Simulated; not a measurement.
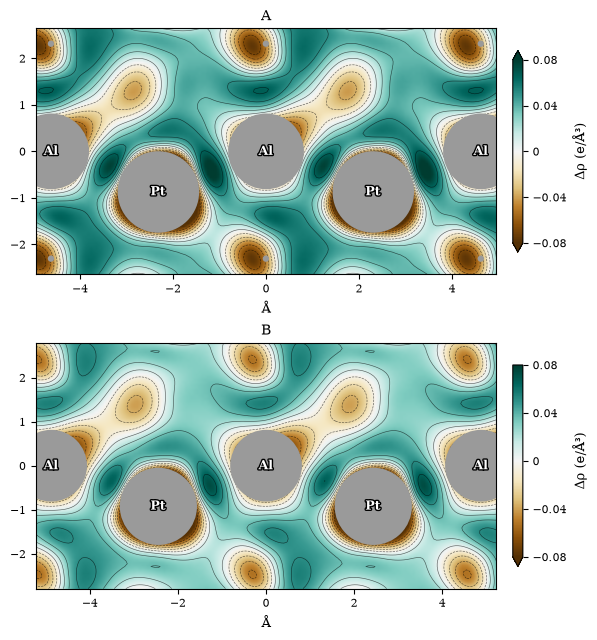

AlPt: deformation density on the (010) plane of the conventional cell at two volumes, with the same fractional coordinates and one colour scale. Grey discs cover the cores.

Space group P2_13. The cell comes from a database of computed structures, not from a measurement.

All numbers below come from DFT PBE, scalar-relativistic, plane waves, PAW.

> How do the two volumes compare, and how does the bonding charge respond?

B is the larger cell: A has 85 % of the volume of B.
- From B to A, Al–Pt goes from 2.60 to 2.47 Å, and Δρ at its midpoint from +0.06 to +0.07 e/Å³.
- The pressure is 4 GPa in B and 53 GPa in A.
- The rearranged charge is 0.25 e an atom in B and 0.26 e in A.

Time and hardware: of two timed runs behind this (inputs of 8 atoms), the shorter took 53 s of wall time and the longer 58 s, on 2 threads of Arm Neoverse V2. The hosts were shared, so the times are rough. The program was a development build.
